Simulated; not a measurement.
Y

The calculation's input:

```
crystal:
  lattice:
    - [1.8007158917, 1.0396438048, 8.6070318179]
    - [-1.8007158917, 1.0396438048, 8.6070318179]
    - [0.0, -2.0792876096, 8.6070318179]
  atoms:
    - { symbol: "Y", position: [0.77887555, 0.77887555, 0.77887555] }
    - { symbol: "Y", position: [0.22112445, 0.22112445, 0.22112445] }
    - { symbol: "Y", position: [0.0, 0.0, 0.0] }
hamiltonian:
  xc: pbe
  pseudopotentials: { kind: paw }
kpoints:
  mp_grid: { grid: [9, 9, 9] }
scf:
  occupations: { method: fermi_dirac, width: 0.05 }
output:
  forces: true
  stress: true
  eigenvalues: true
  write_density: true
  write_potential: true
  elf: true
  volumetric_format: npy
```

Run with:

```sh
dft run input.yaml --threads 2 --pin off --max-ram 5120MiB --backend cpu --events-out ev --progress --plain --runs-dir out
```

Below, planes, directions and counts refer to the conventional cell (a = 3.60 Å, b = 3.60 Å, c = 25.82 Å, α = 90.00°, β = 90.00°, γ = 120.00°).

Space group R-3m; a cell that goes back to a database of computed crystals (as listed there, or changed since), not necessarily the ambient phase.

Theory: Kohn-Sham DFT of a periodic cell, PBE, built-in PAW.

**What will maps of the valence pseudo-density and electron localisation function show?**

Y–Y (3.50 Å): ρ is about 0.1 e/Å³ halfway; the ELF is about 0.20 at the midpoint: no shared electron pair shows on this line.
Y–Y (3.57 Å): the density is about 0.1 e/Å³ at the midpoint; the ELF is about 0.20 at the midpoint (no shared electron pair shows on this line).
The ELF has a maximum of about 0.70 in the space between the atoms, on no atom or two-centre bond.

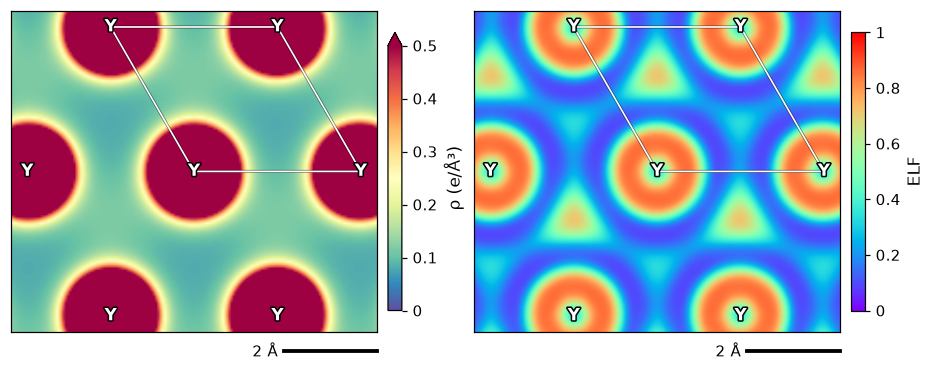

Computed valence pseudo-density and electron localisation function on the (001) plane of the conventional cell, in this order. 

In a PAW calculation such maps are meaningful between the atoms, not at the nuclei.

Time and hardware: the PBE single point behind this (3 atoms in its input) took 4.9 s of wall time on 2 threads of Arm Neoverse V2, with a peak memory of 0.43 GiB. The host was shared, and the program was a development build.
